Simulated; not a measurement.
The structure in question:

```
Al Ni
1.0
     3.51909    0.00000    0.00000
     0.00000    3.51909    0.00000
     0.00000    0.00000   13.55728
Al Ni
3 9
Direct
  0.00000 0.00000 0.19467
  0.00000 0.00000 0.45424
  0.00000 0.00000 0.71381
  0.50000 0.50000 0.71381
  0.50000 0.50000 0.19467
  0.50000 0.50000 0.45424
  0.00000 0.50000 0.06488
  0.00000 0.50000 0.32445
  0.00000 0.50000 0.58402
  0.50000 0.00000 0.06488
  0.50000 0.00000 0.32445
  0.50000 0.00000 0.58402
```

### Interpret the file: composition, symmetry and coordination.

The structure is one of AlNi₃. The lattice is primitive tetragonal and the space group P4mm (No. 99). Atoms per cell: 12 (3 Al, 9 Ni). Al takes three kinds of site: 1a with twelve Ni in a cuboctahedral arrangement at 2.49 Å; 1a with twelve Ni in a cuboctahedral arrangement at 2.49 Å; 1a with eight Ni at 2.49 Å. Counting atoms within bonding range gives coordination numbers of Ni 8 to 12 (mean 10.7). The contacts within bonding distance build AlNi3 layers parallel to (001).

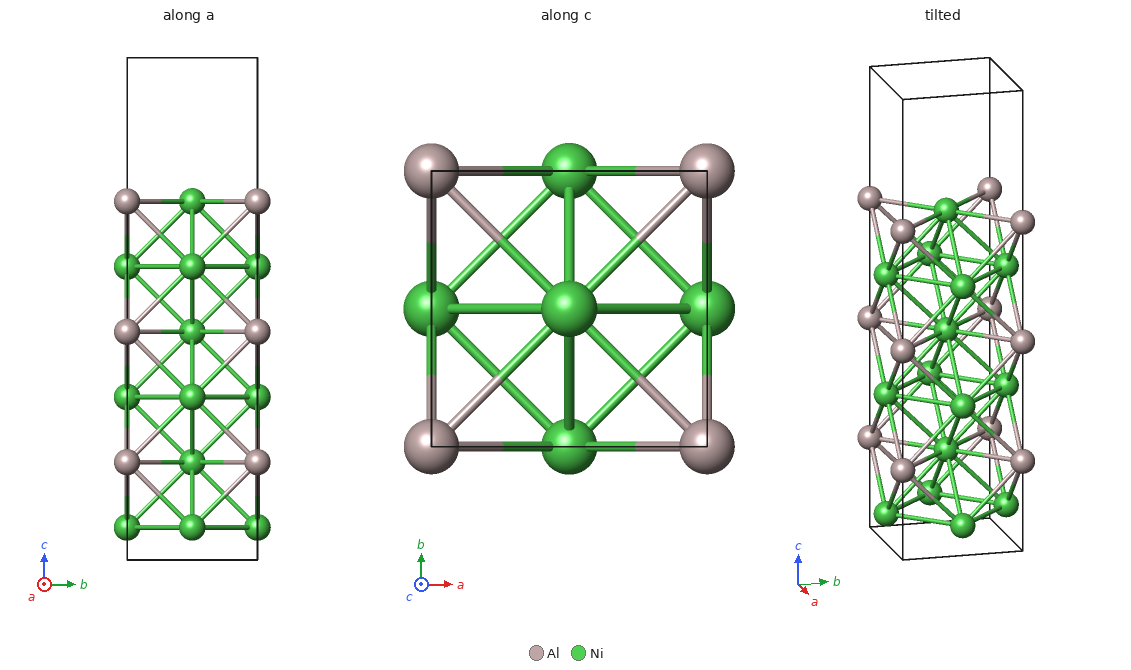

The crystal in a ball-and-stick representation, seen along the a axis, along the c axis and slightly off an axis. The frame is the conventional unit cell; atoms at its boundary are shown with their periodic copies.

It goes back to a structure listed in the Materials Project. The crystal was then opened or pressed together across a cut. The program was used for an electronic-structure calculation on it.

The PBEsol single point behind this (12 atoms in its input) took 7.2 min (wall time) on 2 threads of Arm Neoverse V2, with a peak memory of 2 GiB. Launch command: `dft run input.yaml --threads 2 --pin off --max-ram 5120MiB --backend cpu --events-out ev --progress --plain --runs-dir out`. The host was shared, so the time is rough. The program was a development build.
